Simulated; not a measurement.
**Sr4Ti4O11 (charge +2): nudged elastic band (part 3 of 3)**

Sr4Ti4O11 (defect cell, 19 atoms in the cell, total charge +2); DFT r2SCAN, scalar-relativistic, plane waves, PAW, no spin polarisation; cutoff 500 eV, 2×2×2 k-mesh, Gaussian smearing of 0.02 eV. The structure derives from a Materials Project entry. It belongs to a series of runs on one base structure; here: climbing-image band for the jump of O by 2.49 A.

Geometry of the input (Å; fractional positions):
```
-3.9073  3.9073  3.9073
3.9073  -3.9073  3.9073
3.9073  3.9073  -3.9073
Sr 0.5009  -0.0009  0.5000
Sr -0.0009  0.5009  0.5000
Sr -0.0009  -0.0009  -0.0018
Sr 0.5009  0.5009  0.0018
Ti 0.5163  0.5163  0.5000
Ti -0.0163  -0.0163  0.5000
Ti 0.0000  0.5000  -0.0000
Ti 0.5000  0.0000  0.0000
O  0.7253  0.4815  0.7438
O  0.2623  0.0185  0.7438
O  0.2377  0.4815  0.2562
O  0.7747  0.0185  0.2562
O  0.7500  0.7500  0.5000
O  0.7500  0.2500  0.0000
O  0.2500  0.7500  -0.0000
O  0.4815  0.2377  0.2562
O  0.0185  0.7747  0.2562
O  0.0185  0.2623  0.7438
O  0.4815  0.7253  0.7438
```

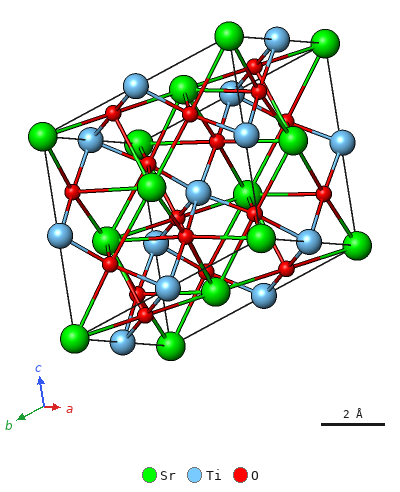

*The starting structure (ball-and-stick view of the cell of the calculation, seen at an oblique angle).*

## Output, continued
```
  k-point 2: bands = ["-49.4643", "-49.4629", "-49.3476", "-49.0282", "-24.8734", "-24.8707", "-24.6855", "-24.6749", "-24.6517", "-24.5746", "-24.5466", "-24.5344", "-24.5180", "-24.4509", "-24.4165", "-24.2218", "-24.1676", "-24.1473", "-23.7262", "-23.7042", "-9.4463", "-9.2251", "-8.8115", "-8.6491", "-8.3915", "-8.0730", "-8.0128", "-7.9788", "-7.9006", "-7.7869", "-7.7309", "-5.6655", "-5.6111", "-5.5540", "-5.4772", "-5.4339", "-5.3410", "-5.2158", "-5.1439", "-5.0555", "-5.0477", "-4.9273", "-4.6482", "4.8112", "4.8994", "4.9134", "5.0504", "5.1413", "5.2005", "5.2241", "5.3253", "5.6665", "5.8363", "6.0654", "6.0704", "6.2229", "6.4525", "6.5533", "6.6088", "6.6173", "6.7276", "6.8695", "6.9898", "7.3574", "7.4504", "7.6509", "7.7125", "7.7761", "7.9685", "8.1383", "8.3012", "8.3090", "8.4995", "8.5694", "8.7497", "9.0693", "11.9509", "12.4539", "12.4975", "12.7864", "12.9151", "13.0415", "13.2680", "13.4709", "13.5230", "13.6023", "13.7147", "13.9788", "14.1443", "14.3706", "14.7092", "14.9038", "15.1512", "15.5248", "16.2533"]
  k-point 3: bands = ["-49.4636", "-49.4636", "-49.3476", "-49.0282", "-24.8735", "-24.8717", "-24.6868", "-24.6840", "-24.6167", "-24.6108", "-24.5365", "-24.5329", "-24.5127", "-24.4500", "-24.4157", "-24.2312", "-24.1576", "-24.1544", "-23.7178", "-23.7124", "-9.4343", "-9.2164", "-8.8222", "-8.5685", "-8.4041", "-8.1655", "-7.9956", "-7.9104", "-7.8722", "-7.8610", "-7.7576", "-5.7084", "-5.6669", "-5.5547", "-5.4264", "-5.3889", "-5.3640", "-5.2451", "-5.2184", "-5.0821", "-4.9840", "-4.8942", "-4.5981", "4.8452", "4.9336", "4.9344", "5.0615", "5.0741", "5.2872", "5.4374", "5.6865", "5.6924", "5.8344", "5.8875", "6.0819", "6.0870", "6.0998", "6.3673", "6.5965", "6.6047", "6.8939", "6.9154", "7.2145", "7.3114", "7.4640", "7.6248", "7.7752", "7.8684", "7.9055", "7.9586", "8.0910", "8.2351", "8.4917", "8.7353", "8.7944", "8.8023", "12.2173", "12.4582", "12.5590", "12.6506", "12.6805", "12.8631", "13.0952", "13.3377", "13.6889", "13.6975", "13.7518", "13.8881", "14.0704", "14.5638", "14.9028", "15.1724", "15.2839", "16.0185", "16.2951"]
this run last wrote the band of iteration 19 to [file]
--- NEB band (7 images, 19 band iterations, 756 SCF iterations) ---
  forward barrier  = 0.817356 eV
  backward barrier = 0.817356 eV
  lagrangian_above_aufbau_ev (what the smearing adds, to first order; not taken off the barriers): saddle image +0.000000 eV, end points +0.000000 and +0.000000 eV
  climbing image's point = of an order that was not read
  energies are F+E_penalty+E_count in eV, relative to image 0
  image     s (Å)  Δ vs image 0  max|band force component| (eV/Å)
      0    0.0000      0.000000                                 —
      1    0.4652      0.160078                          2.680e-2
      2    0.9301      0.598569                          3.381e-3
  *   3    1.3950      0.817356                          6.352e-4
      4    1.8599      0.598569                          3.381e-3
      5    2.3248      0.160078                          2.680e-2
      6    2.7900      0.000000                                 —
  climbing-image geometry (image 3):
  cell:  # Å, volume = 238.6054 Å³
    - [-3.9072701075, 3.9072701075, 3.9072701075]
    - [3.9072701075, -3.9072701075, 3.9072701075]
    - [3.9072701075, 3.9072701075, -3.9072701075]
  atoms:
    - { symbol: Sr, position: [0.49999997228745924, -0.009947269484819506, 0.4983022363163306] }
    - { symbol: Sr, position: [-1.181708543735241e-8, 0.49892601915868184, 0.5010739810221603] }
    - { symbol: Sr, position: [1.1223796337212627e-8, -0.0010740033340198383, 0.0010740216478297851] }
    - { symbol: Sr, position: [0.5000000268348324, 0.5016977611625951, 0.00994727771083019] }
    - { symbol: Ti, position: [0.4999999978447529, 0.5094439896531666, 0.49055600137006133] }
    - { symbol: Ti, position: [-0.007435028170919011, -0.01698692083020209, 0.5095518422292484] }
    - { symbol: Ti, position: [0.00743502535833282, 0.49044813616421423, 0.016986911357814327] }
    - { symbol: Ti, position: [0.5000000020823813, -0.004480312679689735, 0.004480340318898962] }
    - { symbol: O, position: [0.5000000007179731, 0.35292029679925374, 0.6470797087106162] }
    - { symbol: O, position: [0.24985241293879312, 0.009919888163100576, 0.7399325255289269] }
    - { symbol: O, position: [0.22653167478623015, 0.4759018599160786, 0.25062981273568075] }
    - { symbol: O, position: [0.7639923320927322, 0.013686429079614565, 0.250305916944338] }
    - { symbol: O, position: [0.7734683171240733, 0.7493702005690581, 0.5240981377019645] }
    - { symbol: O, position: [0.7501475827237474, 0.26006746408096326, -0.009919897494134633] }
    - { symbol: O, position: [0.2360076756335433, 0.7496940807164842, -0.013686423684876547] }
    - { symbol: O, position: [0.5000000034052194, 0.2594723592943326, 0.23956319990311095] }
    - { symbol: O, position: [4.6232329076190126e-10, 0.7627515969347604, 0.23724838608743137] }
    - { symbol: O, position: [5.738845676450666e-9, 0.26275161254084234, 0.7372483701430267] }
    - { symbol: O, position: [0.4999999987329693, 0.7604368120955851, 0.7405276514507428] }
```

## The last band as extended XYZ (Å, eV, eV/Å)
```
19
Lattice="-3.9073 3.9073 3.9073 3.9073 -3.9073 3.9073 3.9073 3.9073 -3.9073" Properties=species:S:1:pos:R:3:forces:R:3 image=0 energy=-30550.70606
Sr   -0.0070    3.9143    0.0000   -0.0153   0.0153   0.0000
Sr    3.9143   -0.0070    0.0000    0.0153  -0.0153   0.0000
Sr   -0.0070   -0.0070    0.0000   -0.0153  -0.0153   0.0000
Sr    0.0070    0.0070    3.9073    0.0153   0.0153   0.0000
Ti    1.9536    1.9536    2.0812    0.0000   0.0000   0.0182
Ti    1.9536    1.9536   -2.0812    0.0000   0.0000  -0.0182
Ti    1.9536   -1.9536    1.9536    0.0000   0.0000   0.0000
Ti   -1.9536    1.9536    1.9536    0.0000   0.0000   0.0000
O     1.9536    3.8585    1.8090    0.0000  -0.0120   0.0012
O     1.9536    3.8585   -1.8090    0.0000  -0.0120  -0.0012
O     1.9536    0.0488    1.8090    0.0000   0.0120   0.0012
O    -1.9536    3.9561    2.0982    0.0000   0.0120  -0.0012
O     1.9536    1.9536    3.9073    0.0000   0.0000   0.0000
O    -1.9536    1.9536    3.9073    0.0000   0.0000   0.0000
O     1.9536   -1.9536    3.9073    0.0000   0.0000   0.0000
O     0.0488    1.9536    1.8090    0.0120   0.0000   0.0012
O     3.9561   -1.9536    2.0982    0.0120   0.0000  -0.0012
O     3.8585    1.9536   -1.8090   -0.0120   0.0000  -0.0012
O     3.8585    1.9536    1.8090   -0.0120   0.0000   0.0012
19
Lattice="-3.9073 3.9073 3.9073 3.9073 -3.9073 3.9073 3.9073 3.9073 -3.9073" Properties=species:S:1:pos:R:3:forces:R:3 image=1 energy=-30550.54598
Sr   -0.0120    3.9298   -0.0271    0.0393  -0.0355  -0.0104
Sr    3.9200    0.0075   -0.0149    0.0050  -0.0276  -0.0272
Sr   -0.0127    0.0075   -0.0149   -0.0050  -0.0276  -0.0272
Sr    0.0120    0.0226    3.8802   -0.0393  -0.0355  -0.0104
Ti    1.9536    1.9664    2.0690    0.0000   0.0625  -0.0019
Ti    1.9536    1.9972   -2.0902    0.0000  -0.0618   0.0008
Ti    1.9536   -1.8867    1.8733    0.0000  -0.1045  -0.0019
Ti   -1.9536    1.9976    1.9131    0.0000  -0.0437  -0.0583
O     1.9536    3.6802    1.5004    0.0000   0.4396   0.5949
O     1.9536    3.8053   -1.7713    0.0000  -0.0207   0.0498
O     1.9536   -0.0001    1.8106    0.0000  -0.0231   0.0231
O    -1.9536    3.9209    2.0541    0.0000  -0.0274  -0.0464
O     1.9536    2.0843    3.9033    0.0000  -0.1090  -0.0368
O    -1.9536    1.9618    3.9291    0.0000   0.0272  -0.0922
O     1.9536   -2.0472    3.9216    0.0000  -0.0134   0.0057
O     0.0264    1.8738    1.9137    0.0342  -0.0093  -0.1683
O     3.9366   -2.0152    2.0844    0.0369   0.0090  -0.0122
O     3.8779    1.8921   -1.8228   -0.0369   0.0090  -0.0122
O     3.8809    1.8738    1.9137   -0.0342  -0.0093  -0.1683
19
Lattice="-3.9073 3.9073 3.9073 3.9073 -3.9073 3.9073 3.9073 3.9073 -3.9073" Properties=species:S:1:pos:R:3:forces:R:3 image=2 energy=-30550.10749
Sr   -0.0318    3.9316   -0.0340    0.0243  -0.0464  -0.0353
Sr    3.9142    0.0083   -0.0099    0.0117  -0.0313  -0.0341
Sr   -0.0069    0.0083   -0.0099   -0.0117  -0.0313  -0.0341
Sr    0.0318    0.0243    3.8733   -0.0243  -0.0464  -0.0353
Ti    1.9536    1.9198    2.0545    0.0000   0.0403   0.0172
Ti    1.9536    2.0120   -2.0925    0.0000  -0.0630  -0.0421
Ti    1.9536   -1.8436    1.8682    0.0000  -0.0732  -0.0550
Ti   -1.9536    1.9926    1.9180    0.0000  -0.0239  -0.0333
O     1.9536    3.4116    1.1420    0.0000   0.5397   0.5931
O     1.9536    3.8098   -1.8192    0.0000  -0.0646   0.0740
O     1.9536    0.0003    1.7794    0.0000  -0.0412  -0.0044
O    -1.9536    3.9181    2.0586    0.0000  -0.0160  -0.0356
O     1.9536    2.1295    3.9021    0.0000  -0.0554  -0.0328
O    -1.9536    1.9304    3.9562    0.0000   0.0691  -0.0851
O     1.9536   -2.0580    3.9137    0.0000  -0.0266  -0.0131
O     0.0041    1.8589    1.9857    0.0146  -0.0636  -0.1173
O     3.9190   -2.0370    2.0675    0.0220  -0.0019  -0.0049
O     3.8955    1.8703   -1.8398   -0.0220  -0.0019  -0.0049
O     3.9032    1.8589    1.9857   -0.0146  -0.0636  -0.1173
19
Lattice="-3.9073 3.9073 3.9073 3.9073 -3.9073 3.9073 3.9073 3.9073 -3.9073" Properties=species:S:1:pos:R:3:forces:R:3 image=3 energy=-30549.88871
Sr   -0.0455    3.9395   -0.0322   -0.0002  -0.0002   0.0002
Sr    3.9073    0.0084   -0.0084    0.0000   0.0001  -0.0001
Sr    0.0000    0.0084   -0.0084    0.0000   0.0001  -0.0001
Sr    0.0455    0.0322    3.8750    0.0002  -0.0002   0.0002
Ti    1.9536    1.8798    2.0274    0.0000  -0.0007   0.0007
Ti    1.9536    2.0283   -2.0864    0.0000  -0.0005  -0.0003
Ti    1.9536   -1.8209    1.8790    0.0000   0.0003   0.0005
Ti   -1.9536    1.9886    1.9186    0.0000   0.0003  -0.0003
O     1.9536    3.1030    0.8043    0.0000   0.0005  -0.0005
O     1.9536    3.8286   -1.8761    0.0000   0.0004   0.0003
O     1.9536    0.0049    1.7653    0.0000  -0.0003  -0.0003
O    -1.9536    3.9097    2.0606    0.0000  -0.0004   0.0002
O     1.9536    2.1420    3.9023    0.0000   0.0003   0.0003
O    -1.9536    1.8761    3.9859    0.0000  -0.0003  -0.0004
O     1.9536   -2.0606    3.9049    0.0000  -0.0002   0.0004
O    -0.0038    1.8758    2.0314   -0.0006   0.0000   0.0000
O     3.9073   -2.0533    2.0533    0.0000  -0.0001   0.0001
O     3.9073    1.8540   -1.8540    0.0000  -0.0001   0.0001
O     3.9110    1.8758    2.0314    0.0006   0.0000   0.0000
19
Lattice="-3.9073 3.9073 3.9073 3.9073 -3.9073 3.9073 3.9073 3.9073 -3.9073" Properties=species:S:1:pos:R:3:forces:R:3 image=4 energy=-30550.10749
Sr   -0.0318    3.9413   -0.0243    0.0243   0.0353   0.0464
Sr    3.9004    0.0099   -0.0083   -0.0117   0.0341   0.0313
Sr    0.0069    0.0099   -0.0083    0.0117   0.0341   0.0313
Sr    0.0318    0.0340    3.8829   -0.0243   0.0353   0.0464
Ti    1.9536    1.8527    1.9874    0.0000  -0.0172  -0.0403
Ti    1.9536    2.0390   -2.0637    0.0000   0.0550   0.0732
Ti    1.9536   -1.8148    1.8952    0.0000   0.0421   0.0630
Ti   -1.9536    1.9893    1.9147    0.0000   0.0333   0.0239
O     1.9536    2.7652    0.4956    0.0000  -0.5931  -0.5397
O     1.9536    3.8583   -1.9304    0.0000   0.0851  -0.0691
O     1.9536    0.0051    1.7778    0.0000   0.0328   0.0554
O    -1.9536    3.9009    2.0580    0.0000   0.0131   0.0266
O     1.9536    2.1278    3.9070    0.0000   0.0044   0.0412
O    -1.9536    1.8192    4.0048    0.0000  -0.0740   0.0646
O     1.9536   -2.0586    3.8964    0.0000   0.0356   0.0160
O     0.0041    1.9216    2.0484    0.0146   0.1173   0.0636
O     3.8955   -2.0675    2.0370   -0.0220   0.0049   0.0019
O     3.9190    1.8398   -1.8703    0.0220   0.0049   0.0019
O     3.9032    1.9216    2.0484   -0.0146   0.1173   0.0636
19
Lattice="-3.9073 3.9073 3.9073 3.9073 -3.9073 3.9073 3.9073 3.9073 -3.9073" Properties=species:S:1:pos:R:3:forces:R:3 image=5 energy=-30550.54598
Sr   -0.0120    3.9343   -0.0226    0.0393   0.0104   0.0355
Sr    3.8946    0.0149   -0.0075   -0.0050   0.0272   0.0276
Sr    0.0127    0.0149   -0.0075    0.0050   0.0272   0.0276
Sr    0.0120    0.0271    3.8847   -0.0393   0.0104   0.0355
Ti    1.9536    1.8383    1.9408    0.0000   0.0019  -0.0625
Ti    1.9536    2.0340   -2.0205    0.0000   0.0019   0.1045
Ti    1.9536   -1.8171    1.9100    0.0000  -0.0008   0.0618
Ti   -1.9536    1.9942    1.9097    0.0000   0.0583   0.0437
O     1.9536    2.4069    0.2270    0.0000  -0.5949  -0.4396
O     1.9536    3.8855   -1.9618    0.0000   0.0922  -0.0272
O     1.9536    0.0039    1.8229    0.0000   0.0368   0.1090
O    -1.9536    3.8929    2.0472    0.0000  -0.0057   0.0134
O     1.9536    2.0967    3.9074    0.0000  -0.0231   0.0231
O    -1.9536    1.7713    4.0093    0.0000  -0.0498   0.0207
O     1.9536   -2.0541    3.8937    0.0000   0.0464   0.0274
O     0.0264    1.9936    2.0335    0.0342   0.1683   0.0093
O     3.8779   -2.0844    2.0152   -0.0369   0.0122  -0.0090
O     3.9366    1.8228   -1.8921    0.0369   0.0122  -0.0090
O     3.8809    1.9936    2.0335   -0.0342   0.1683   0.0093
19
Lattice="-3.9073 3.9073 3.9073 3.9073 -3.9073 3.9073 3.9073 3.9073 -3.9073" Properties=species:S:1:pos:R:3:forces:R:3 image=6 energy=-30550.70606
Sr   -0.0070    3.9073   -0.0070   -0.0154   0.0000  -0.0154
Sr    3.9003    0.0000    0.0070   -0.0154   0.0000   0.0154
Sr    0.0070    0.0000    0.0070    0.0154   0.0000   0.0154
Sr    0.0070    0.0000    3.9003    0.0154   0.0000  -0.0154
Ti    1.9536    1.8261    1.9536    0.0000  -0.0182   0.0000
Ti    1.9536    1.9536   -1.9536    0.0000   0.0000   0.0000
Ti    1.9536   -1.8261    1.9536    0.0000   0.0182   0.0000
Ti   -1.9536    1.9536    1.9536    0.0000   0.0000   0.0000
O     1.9536    2.0982    0.0488    0.0000  -0.0012   0.0120
O     1.9536    3.9073   -1.9536    0.0000   0.0000   0.0000
O     1.9536    0.0000    1.9536    0.0000   0.0000   0.0000
O    -1.9536    3.9073    1.9536    0.0000   0.0000   0.0000
O     1.9536    2.0982    3.8585    0.0000  -0.0012  -0.0120
O    -1.9536    1.8090    3.9561    0.0000   0.0012   0.0120
O     1.9536   -2.0982    3.8585    0.0000   0.0012  -0.0120
O     0.0488    2.0982    1.9536    0.0120  -0.0012   0.0000
O     3.8585   -2.0982    1.9536   -0.0120   0.0012   0.0000
O     3.9561    1.8090   -1.9536    0.0120   0.0012   0.0000
O     3.8585    2.0982    1.9536   -0.0120  -0.0012   0.0000
```

## Results in brief

```json
{"quantity": "outcome", "value": "converged"}
{"quantity": "highest image above the start", "value": "0.817 eV"}
{"quantity": "highest image above the end", "value": "0.817 eV"}
{"quantity": "electrons treated", "value": "152"}
{"quantity": "hardware", "value": "8 threads of AMD EPYC (Zen 3), 189 GiB of memory available, shared host"}
{"quantity": "wall time", "value": "23 min (CPU time 1.6 h)"}
{"quantity": "peak memory", "value": "2.9 GiB"}
```

## Notes

Whether the highest image is a saddle point, and of what order, was not checked.
